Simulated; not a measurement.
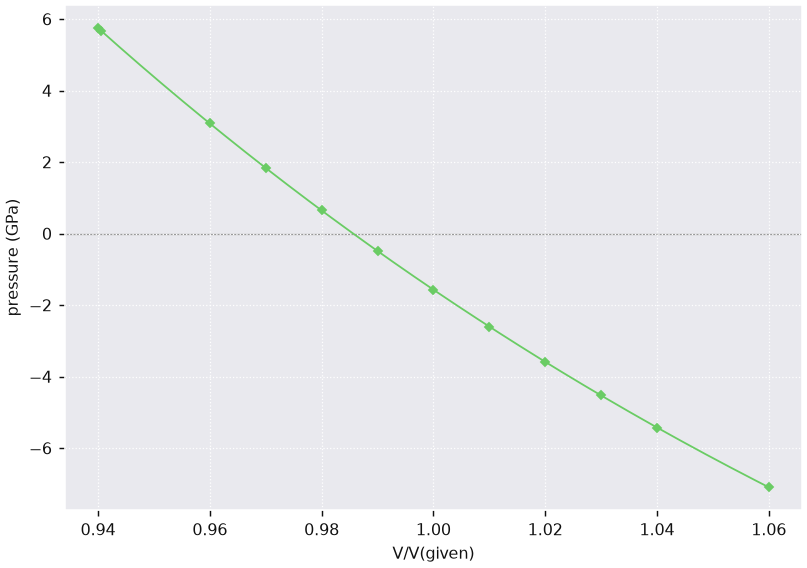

The plot gives the computed pressure against V/V(given).

Computed with an electronic-structure code: periodic Kohn-Sham DFT of a crystal at fixed atoms, scaled to the stated factor times the given cell; pressure positive in compression, energy less spherical unpolarised free atoms. Level: PBE.

For which of these solids was it computed?
A. TiC, Fm-3m (No. 225), 10.1 Å³/atom
B. SnTe, Fm-3m (No. 225), 31.4 Å³/atom
C. Ti, P6_3/mmc (No. 194), 17.7 Å³/atom

Answer. C, Ti: pressure from −7.1 GPa to 5.7 GPa. The others give: SnTe, pressure from −0.507 GPa to 5.502 GPa; TiC, pressure from −12.3 GPa to 12.1 GPa.

For SnTe, limits of the calculation: no spin-orbit coupling on heavy atoms; small gap, it may come from the mesh.

For Ti, limits of the calculation: no gap: field gradients move with the k mesh; the atomic fractions, and in a volume scan the shape, are frozen while scaling, which makes layered, chain and framework solids too stiff.

Cost: 29 timed runs behind this (inputs of 2 atoms) took 1.6 to 24 s of wall time each (median 2.3 s), on one thread of various Arm Neoverse and Intel Xeon processors. The hosts were shared, so the times are rough. The program was a development build.
